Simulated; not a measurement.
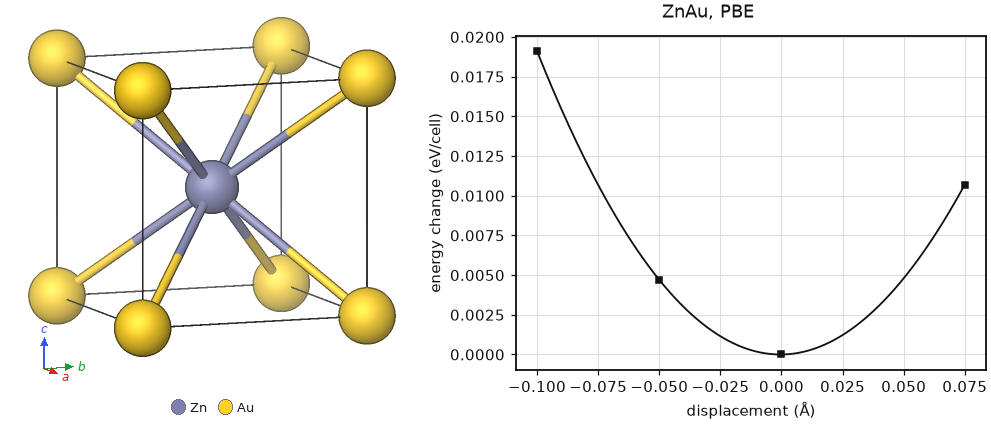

The figure shows the energy change against displacement for ZnAu, space group Pm-3m (No. 221). The cell is drawn beside the plot.

Structure:
```yaml
crystal:
  lattice:
    - [3.14700, 0.00000, 0.00000]
    - [0.00000, 3.14700, 0.00000]
    - [0.00000, 0.00000, 3.14700]
  atoms:
    - { symbol: Zn, position: [0.50000, 0.50000, 0.50000] }
    - { symbol: Au, position: [0.00000, 0.00000, 0.00000] }
```

How it was computed, with an electronic-structure code: all atoms of one element of a crystal moved along a line, all else fixed, by plane-wave density functional theory with PAW datasets, free energies less that of the undisturbed cell, pressure positive in compression; scalar-relativistic. Level: PBE, no spin polarisation.

- wave cutoff: 420 eV
- k mesh: 16×16×16
- occupations: Gaussian
- smearing width: 0.15 eV
- k shift: (0, 0, 0) (mesh steps)
- start: as given
- moved element: Au
- direction: (−0.5774, −0.5774, −0.5774) (Cartesian unit vector)

From this curve and the settings, what does the calculation give for the force along the direction (sum over moved atoms) and pressure at the same points?

The force along the direction (sum over moved atoms) falls from 0.3899 eV/Å at displacement −0.100 Å to −0.2875 eV/Å at 0.075 Å, and changes sign near 0.000 Å. The pressure goes from 5.336 GPa at displacement −0.100 Å to 5.106 GPa at 0.075 Å, not monotonically, with a low of 4.814 GPa at 0.000 Å.

| displacement (Å) | force along the direction (sum over moved atoms) (eV/Å) | pressure (GPa) |
| --- | --- | --- |
| −0.100 | 0.3899 | 5.336 |
| −0.050 | 0.1895 | 4.943 |
| 0.000 | 0.0000 | 4.814 |
| 0.075 | −0.2875 | 5.106 |

Note: reference crystal is not relaxed.

Cost: 4 of the runs behind this (PBE single point; inputs of 2 atoms) took 4.5 to 19 s of wall time each, on one thread of Arm Neoverse V2 (where recorded). Some hosts were shared, and the program was a development build.
